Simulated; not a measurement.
Start from this file.

```
CELL_PARAMETERS angstrom
4.56670 0.00000 0.00000
0.00000 4.56670 0.00000
0.00000 0.00000 4.58953
ATOMIC_POSITIONS crystal
Cs 0.00000 0.00000 0.00000
I 0.50000 0.50000 0.50000
```

Describe what this structure looks like.

Its composition is CsI. Strictly the space group is P4/mmm (No. 123, within 0.01 Å). It is a distorted form of a primitive cubic structure, space group Pm-3m (No. 221) within 0.25 Å: caesium chloride (CsCl, B2) type. The cell comprises 1 formula unit: 1 Cs, 1 I. Cs bonds to eight I in a cubic arrangement at 3.96 Å. Each I atom has eight Cs in a cubic arrangement at 3.96 Å around it. The bonds build a three-dimensional framework.

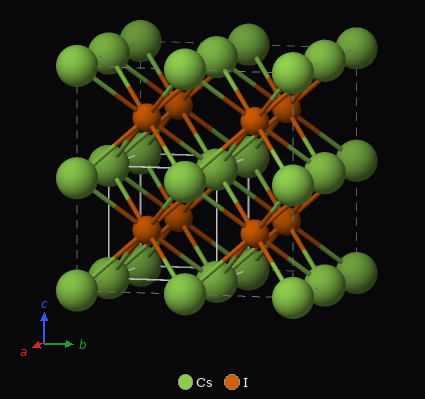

Structure drawing (ball-and-stick), viewed slightly off an axis. One unit cell is drawn solid; the view covers 2×2×2 cells. Colours: caesium green, iodine orange.

The initial geometry was a structure as deposited in the Crystallography Open Database. The cell was then strained or its atoms displaced on purpose. It went into a calculation with the program.

Timing: the LDA single point behind this (2 atoms in its input) took 7.9 s (wall time) on one thread (processor not recorded). Command: `dft run input.yaml --threads 1 --pin off --max-ram 1228MiB --backend cpu --events-out ev --progress --plain --runs-dir out`. The program was a development build.
